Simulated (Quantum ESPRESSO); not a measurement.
System: SiC (space group P6_3mc).

Calculation (Quantum ESPRESSO 7.5): plane-wave DFT, no spin polarisation; energies at scaled volumes of the given cell, shape and fractions fixed, counted from the fit's minimum, third-order Birch-Murnaghan fit. All runs: no spin polarisation.

- k mesh: 10×10×5
- occupations: Fermi–Dirac
- smearing width: 0.05 eV

Settings that differ: PBEsol: density cutoff 4460 eV, wave cutoff 1120 eV, potentials PseudoDojo-0.4.1-SR-PBEsol-standard; PBE: density cutoff 4460 eV, wave cutoff 1120 eV, potentials unnamed-code-NC-SR-PBE; PBE + D4: density cutoff 4460 eV, wave cutoff 1120 eV, potentials PseudoDojo-0.4.1-SR-PBE-standard; LDA: density cutoff 4900 eV, wave cutoff 612 eV, potentials GBRV-1.5-LDA; PBEsol + D4: density cutoff 4460 eV, wave cutoff 1120 eV, potentials PseudoDojo-0.4.1-SR-PBEsol-standard.

Predict the energy against volume, with one curve for each functional. The cases: PBEsol; PBE; PBE + D4; LDA; PBEsol + D4.

The fitted equilibrium volumes, smallest first, are LDA 10.158, PBEsol + D4 10.245, PBE + D4 10.318, PBEsol 10.358, PBE 10.525 Å³/atom. The fitted bulk moduli, smallest first, are PBE 212.0, PBE + D4 218.8, PBEsol 220.9, PBEsol + D4 224.9, LDA 228.9 GPa.

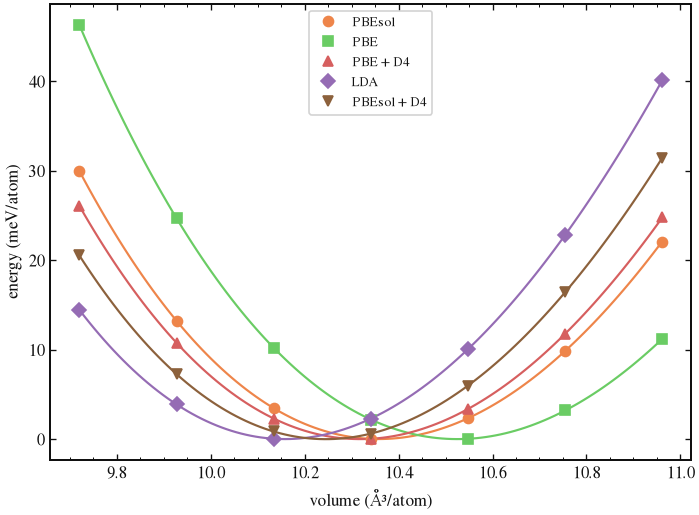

Caveats: the atomic fractions, and in a volume scan the shape, are frozen while scaling, which makes layered, chain and framework solids too stiff.

Timing: 26 timed runs behind this (inputs of 4 atoms) took 14 s to 3.8 min of wall time each (median 32 s), on one thread of Arm Neoverse V1 or Arm Neoverse V2. For example: LDA single point (7 runs), 14 to 16 s each; PBE single point (7 runs), 31 to 34 s each; PBEsol+D4 equation of state, 3.5 min; PBE equation of state, 3.8 min. Each time covers all that its run computed. The hosts were shared with other jobs.
